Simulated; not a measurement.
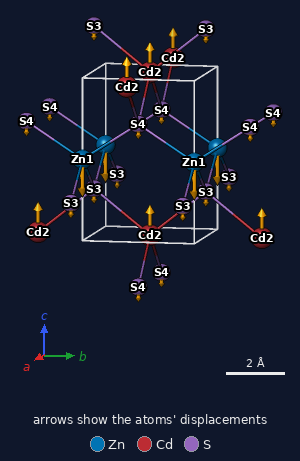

One vibrational mode of solid ZnCdS$_{2}$ at the zone centre. The orange arrows are the displacements of the atoms (eigenvector over the root of the mass), of arbitrary overall length and sign. Style: ball-and-stick. Shown: the cell of the calculation, slightly off an axis.

Method: DFT PBE, scalar-relativistic, plane waves, PAW. (plane-wave cutoff 420 eV; k-point mesh 8 × 8 × 6; occupations fixed; no spin polarisation)

Frequencies are those without the non-analytic (LO–TO) term.

Describe the mode and give its frequency.

This is the B₂ mode at 172 cm⁻¹, optical level 2 of 6, counted from below, infrared- and Raman-active by symmetry. The Zn and S sublattices move against the Cd sublattice, along c; the kinetic energy is shared as Zn 50 %, Cd 46 %, S 4 %. Its infrared intensity is 0.16 (D/Å)²/amu.

The PBE phonon run behind this took 22 min of wall time on one thread of Arm Neoverse V2, with a peak memory of 1.9 GiB. The host was shared with other jobs. The program was a development build.
